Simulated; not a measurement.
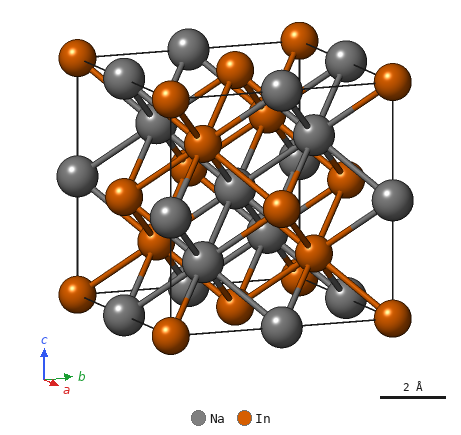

Ball-and-stick representation of a periodic structure, projected slightly off an axis. The lines enclose the conventional unit cell; boundary atoms appear with their images. Cell: a = 7.47 Å, b = 7.47 Å, c = 7.47 Å, α = 90.00°, β = 90.00°, γ = 90.00°.

The cell started as a structure as deposited in the Crystallography Open Database. Earlier steps of the study may have refined or changed the cell and positions. A calculation with the program used it as input.

**Explain the picture.**

This is NaIn. Its lattice is face-centred cubic, its space group Fd-3m (No. 227). There are 16 atoms in the cell: 8 Na, 8 In. The coordination shell of Na holds four Na and four In in a cubic arrangement (about 3.2 Å to Na, 3.2 Å to In). Each In atom has four Na and four In in a cubic arrangement (about 3.2 Å to Na, 3.2 Å to In) around it. The bonds build a three-dimensional framework.

Run with DFT PBEsol, scalar-relativistic, plane waves, PAW and these settings: a cutoff energy of 420 eV, k-points about 0.15 Å⁻¹ apart, Gaussian smearing of 0.1 eV, no spin polarisation.

**What does the calculation say: metal or gapped?**

No gap: in this calculation bands cross the Fermi level.

**State the Bader charges by element.**

Na +0.74 e; In -0.74 e.

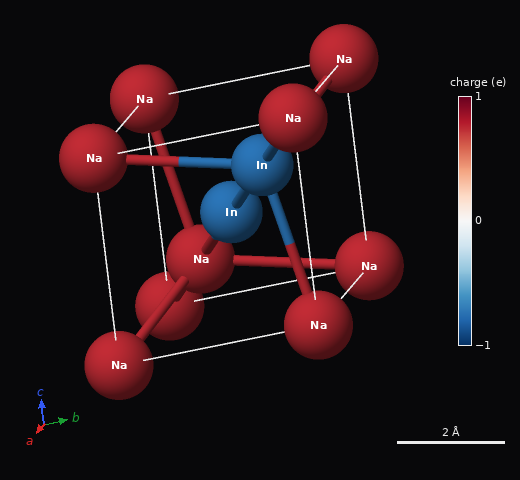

The atoms coloured by those charges. The run's cell of 4 atoms is drawn, so axes and origin can differ from the first picture.

**Does this geometry sit at a stationary point of the energy?**

No. All forces vanish to within 0.01 eV/Å. The pressure is -1.4 GPa, so the cell would contract.

Cost: the PBEsol single point behind this (4 atoms in its input) took 47 s of wall time on one thread of Intel Xeon Platinum 8488C (Sapphire Rapids). Command: `dft run input.yaml --threads 1 --pin off --max-ram 2560MiB --backend cpu --events-out ev --progress --plain --runs-dir out`. The host was shared, so the time is rough. The program was a development build.
